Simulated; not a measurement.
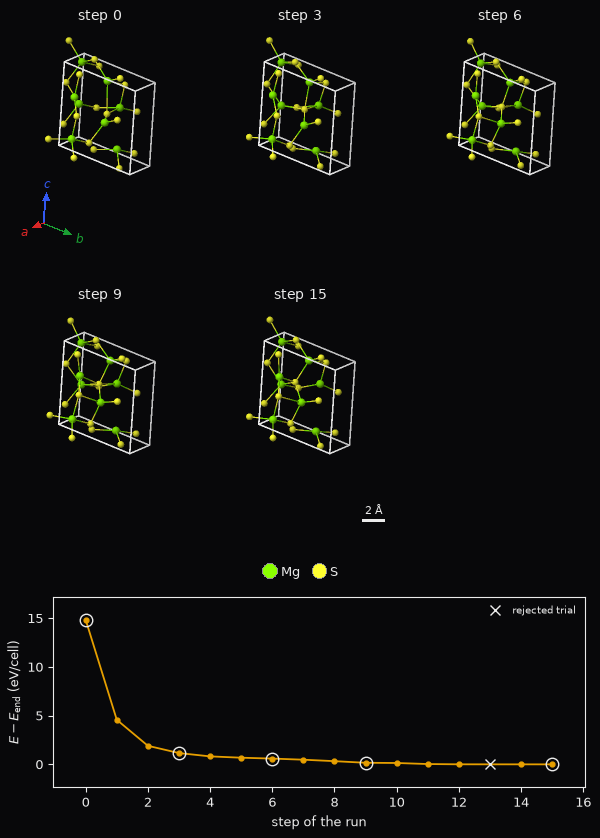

Frames of a relaxation of a defect cell of composition Mg$_{8}$S$_{7}$ (cell charge +2) (started half-way along a vacancy jump, in the symmetry of that start), marked on the history of the run. Style: ball-and-stick. Shown: the cell of the calculation (origin shifted), slightly off an axis.

The calculation used DFT PBEsol, scalar-relativistic, plane waves, PAW.

The input:
```yaml
crystal:
  lattice:
    - [4.0287906947, 0.0, -6.4151922106]
    - [4.0287906947, 0.0, 6.4151922106]
    - [-4.0287906947, -6.9780701763, 0.0]
  atoms:
    - { symbol: Mg, position: [0.9185351731, 0.4147981602, 0.3333333333] }
    - { symbol: Mg, position: [0.4185351731, 0.9147981602, 0.3333333333] }
    - { symbol: Mg, position: [0.9185351731, 0.4147981602, 0.8333333333] }
    - { symbol: Mg, position: [0.4185351731, 0.9147981602, 0.8333333333] }
    - { symbol: Mg, position: [0.3352018398, 0.3314648269, 0.1666666667] }
    - { symbol: Mg, position: [0.8352018398, 0.8314648269, 0.1666666667] }
    - { symbol: Mg, position: [0.3352018398, 0.3314648269, 0.6666666667] }
    - { symbol: Mg, position: [0.8352018398, 0.8314648269, 0.6666666667] }
    - { symbol: S, position: [0.1439653269, 0.5227013398, 0.1666666667] }
    - { symbol: S, position: [0.6439653269, 0.0227013398, 0.6666666667] }
    - { symbol: S, position: [0.1439653269, 0.5227013398, 0.6666666667] }
    - { symbol: S, position: [0.6856319936, 0.8143680064, 0.25] }
    - { symbol: S, position: [0.2272986602, 0.1060346731, 0.3333333333] }
    - { symbol: S, position: [0.7272986602, 0.6060346731, 0.8333333333] }
    - { symbol: S, position: [0.2272986602, 0.1060346731, 0.8333333333] }
total_charge: 2
basis:
  ecutwfc: 420
kpoints:
  mp_grid: { grid: [4, 4, 4] }
hamiltonian:
  xc: pbesol
scf:
  occupations: { method: gaussian, width: 0.05 }
output:
  forces: true
  stress: true
  eigenvalues: true
  write_density: true
  write_potential: true
  elf: true
  volumetric_format: npy
relax:
  adjacent_minimum: "off"
  f_tol: 0.02
  max_steps: 60
  escape_saddle: false
```

Run as
```bash
dft run input.yaml --threads 4 --pin off --max-ram 9216MiB --backend cpu --events-out ev --progress --plain --runs-dir out
```

### Describe the path.

S12 moves most: 1.58 Å roughly along [0 −3 1]. Largest moves by element: S 1.58 Å, Mg 0.71 Å. The cell doesn't change. Some distances before and after: Mg1–S12 4.221 → 2.404 Å, Mg2–S12 2.629 → 3.658 Å, Mg6–S12 1.440 → 2.412 Å, Mg6–S9 3.962 → 3.019 Å. New near contacts form: Mg1–S12 (4.22 → 2.40 Å), Mg5–S12 (3.19 → 2.46 Å). Near contacts open: Mg2–S12 (2.63 → 3.66 Å). Among the angles between lasting bonds that change: Mg2–S13–Mg5 108.0° → 128.1°, Mg2–S13–Mg6 108.0° → 88.0°, Mg1–S11–Mg4 110.9° → 93.3°. Over 14 accepted moves (15 points after the start) the energy falls by 14.832 eV per cell of the calculation. The largest force component goes from 33 to 0.019 eV/Å. The line search rejected the trial step at point 13 of the run, counted from 0. From step 0 to 3: S12 moves most (0.51 Å), energy −13.674 eV per cell of the calculation. From step 3 to 6: Mg6 moves most (0.52 Å), energy −0.566 eV per cell of the calculation. From step 6 to 9: Mg1 moves most (0.58 Å), energy −0.431 eV per cell of the calculation. From step 9 to 15: Mg and S atoms move most (0.48 Å), energy −0.161 eV per cell of the calculation.

```tsv
step	E − E(0), meV/atom	largest force component, eV/Å	note
0	0.00	32.8071	
1	-683.86	10.4032	
2	-861.79	2.9760	
3	-911.60	0.9171	
4	-934.28	0.3869	
5	-943.33	0.1882	
6	-949.36	0.2520	
7	-956.98	0.4044	
8	-966.99	0.5687	
9	-978.07	0.4649	
10	-979.48	0.8776	
11	-986.68	0.3025	
12	-988.49	0.0390	
13	-988.25	0.1153	rejected
14	-988.74	0.0072	
15	-988.80	0.0190
```

Limits of the set-up: the periodic images lie only 7.6 Å apart, so the values are limited by the cell's size; the cell is charged, on a uniform background, and energies carry no finite-size correction.

Run time: the PBEsol relaxation behind this (15 atoms in its input) took 7.9 min (wall time) on 4 threads of Arm Neoverse V1, with a peak memory of 1.3 GiB. The host was shared with other jobs. The program was a development build.
